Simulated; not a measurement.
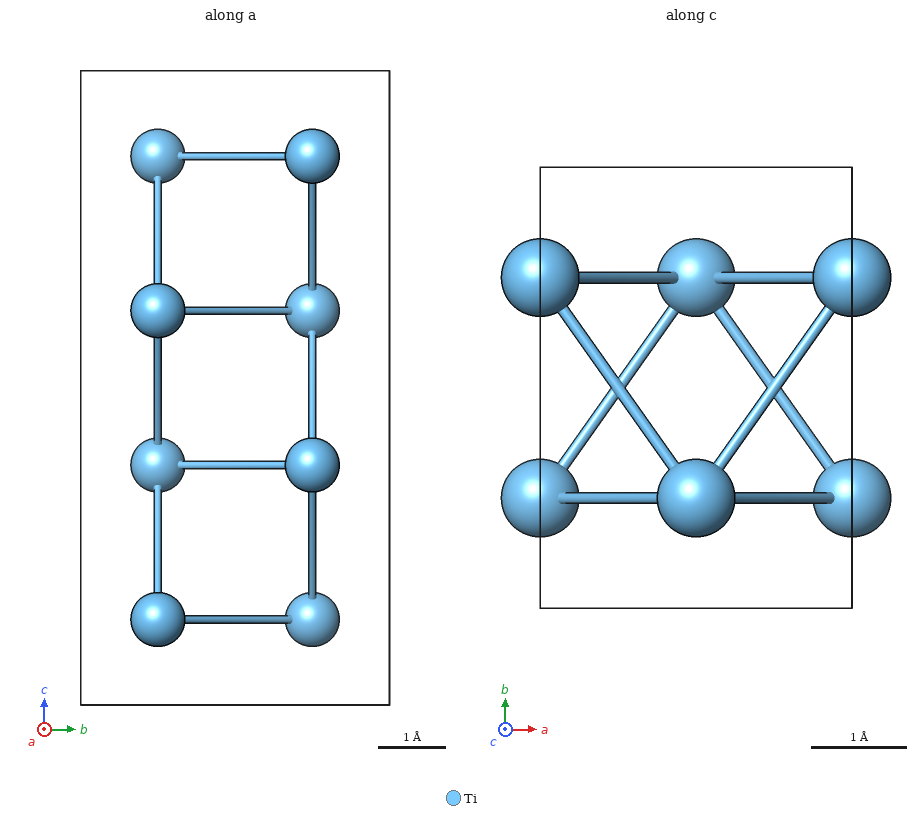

A ball-and-stick picture of a crystal structure, seen along the a axis and along the c axis. The parallelepiped is the conventional unit cell.

Ti, space group Cmme (No. 67), a = 3.28 Å, b = 4.64 Å, c = 9.53 Å, α = 90.00°, β = 90.00°, γ = 90.00°.

The calculation used DFT PBEsol, scalar-relativistic, plane waves, PAW, with a cutoff energy of 420 eV, k-points about 0.14 Å⁻¹ apart, Gaussian smearing of 0.15 eV, no spin polarisation.

Question: What is the band gap, if any?

Answer: A metal: bands cross the Fermi level.

Question: What pressure does the calculation give for this cell?

Answer: The computed pressure is -8.6 GPa (stretched: it would shrink).

The cell started as a measured structure from the Crystallography Open Database. The cell was then strained or its atoms displaced on purpose. It was the input of a calculation with the program.

At this level of theory the run's own cell isn't at rest (stretched, at -9 GPa), so its distances can differ from those at equilibrium, the more so the softer the solid.

Cost: the PBEsol single point behind this (4 atoms in its input) took 11 s on 2 threads of Arm Neoverse V1, with a peak memory of 0.61 GiB. The command was `dft run input.yaml --threads 2 --pin off --max-ram 5120MiB --backend cpu --events-out ev --progress --plain --runs-dir out`. The host was shared with other jobs. The program was a development build.
